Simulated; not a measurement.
Input

```
crystal:
  lattice:
    - [3.9941957288, 0.0, 0.0]
    - [-1.9970978644, 3.4590749688, 0.0]
    - [0.0, 0.0, 4.880862]
  atoms:
    - { symbol: Al, position: [0.0, 0.0, 0.0] }
    - { symbol: Al, position: [0.33333333, 0.66666667, 0.648083] }
    - { symbol: Al, position: [0.66666667, 0.33333333, 0.351917] }
    - { symbol: Ni, position: [0.33333333, 0.66666667, 0.146572] }
    - { symbol: Ni, position: [0.66666667, 0.33333333, 0.853428] }
basis:
  ecutwfc: 420
kpoints:
  mp_grid: { grid: [12, 12, 8] }
hamiltonian:
  xc: pbesol
scf:
  occupations: { method: gaussian, width: 0.1 }
output:
  forces: true
  stress: true
  eigenvalues: true
  write_density: true
  write_potential: true
  elf: true
  volumetric_format: npy
relax:
  adjacent_minimum: "off"
  f_tol: 0.005
  max_steps: 80
  cell: { stress_tol: 0.05 }
```

Launched as:

```sh
dft run input.yaml --threads 1 --pin off --max-ram 2560MiB --backend cpu --events-out ev --progress --plain --runs-dir out
```

Below, planes, directions and counts refer to the conventional cell (a = 4.00 Å, b = 4.00 Å, c = 4.86 Å, α = 90.00°, β = 90.00°, γ = 120.00°).

The fields are those of the run's last geometry, not of the input's.

Space group P-3m1; a cell that goes back to a database of computed crystals (as listed there, or changed since), not necessarily the ambient phase; computed without spin polarisation.

The calculation used DFT PBEsol, scalar-relativistic, plane waves, PAW.

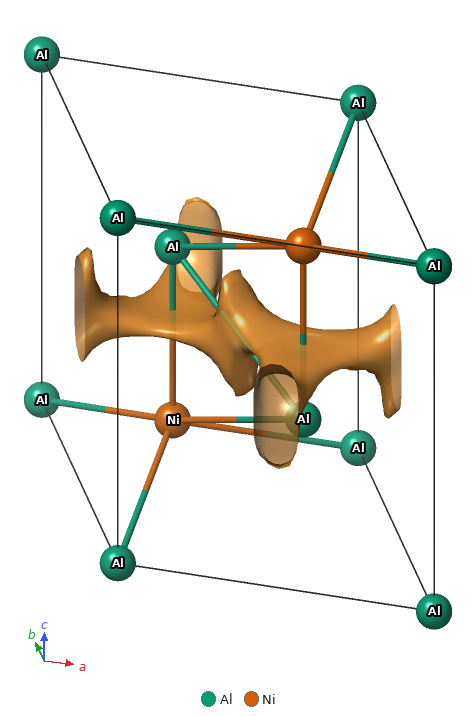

Al3Ni2. Isosurface of the ELF at 0.65 (orange), seen at an oblique angle. Only the valence region is drawn (cores and ρ < 0.01 e/Å³ removed). Sticks mark near contacts.

> Where are the electrons localised?

At this value the surface marks out sheets that run through the cell in two directions, counted in one cell of 5 atoms. Regions shared between cells count once.

Values along some short contacts:
Al–Ni (2.42 Å): the ELF is about 0.40 at the midpoint. Ni–Ni (2.71 Å): the ELF is about 0.30 at the midpoint.

> Metal or insulator at this level of theory?

It is metallic or semimetallic at this level of theory: no gap opens.

Time and hardware: a run of the PBEsol cell relaxation behind this (5 atoms in its input) took 57 s of wall time on one thread of Arm Neoverse V2, with a peak memory of 0.47 GiB. The host was shared, and the program was a development build.
